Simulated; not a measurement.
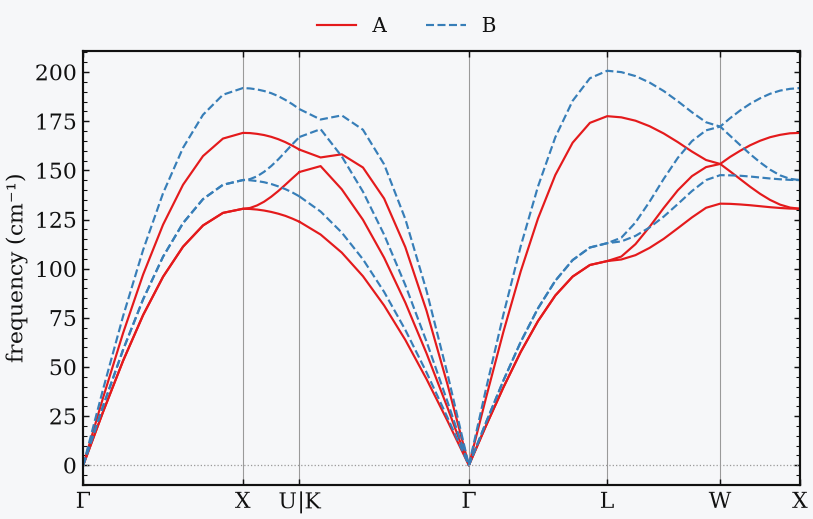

The figure compares two calculations of the phonon dispersion along Γ–X–U|K–Γ–L–W–X. The first is for Ir, space group Fm-3m (No. 225).

Cell as given: a = 2.757 Å, b = 2.757 Å, c = 2.757 Å, α = 60.00°, β = 60.00°, γ = 60.00°; 1 atom.

Computed with an electronic-structure code: harmonic phonon frequencies at points of high symmetry, interpolated from the force constants of a q mesh with the long-range term in polar insulators, imaginary frequencies are negative; plane waves with PAW datasets, Γ-centred k mesh. Level: PBE, no spin polarisation.

```json
{"setting": "wave cutoff", "value": "420 eV"}
{"setting": "k mesh", "value": "20×20×20"}
{"setting": "occupations", "value": "Fermi–Dirac"}
{"setting": "smearing width", "value": "0.15 eV"}
{"setting": "volume relative to the relaxed cell", "value": "1.02"}
{"setting": "phonon method", "value": "linear response"}
{"setting": "q mesh", "value": "2×2×2"}
```

In the second, the cell is compressed by 3.9 % in volume, to 14.23 Å³/atom.

**Which of A and B is the second calculation, and what did the change do?**

B. The highest frequency on the path rises from 177.6 to 200.7 cm⁻¹ (+13 %) and the lowest frequency at U rises from 123.9 to 136.8 cm⁻¹ (+10 %). The shift of the highest frequency on the path amounts to a Grüneisen parameter of 3.06.

For both, limits of the calculation: metal sensitive to the k mesh.

Of two timed runs behind this (PBE phonon), the shorter took 54 s of wall time and the longer 63 s, on one thread of Intel Xeon 6975P-C (Granite Rapids). Launch command: `dft run input.yaml --threads 1 --pin off --max-ram 3072MiB --backend cpu --events-out ev --progress --plain --runs-dir out`. The hosts were shared, and the program was a development build.
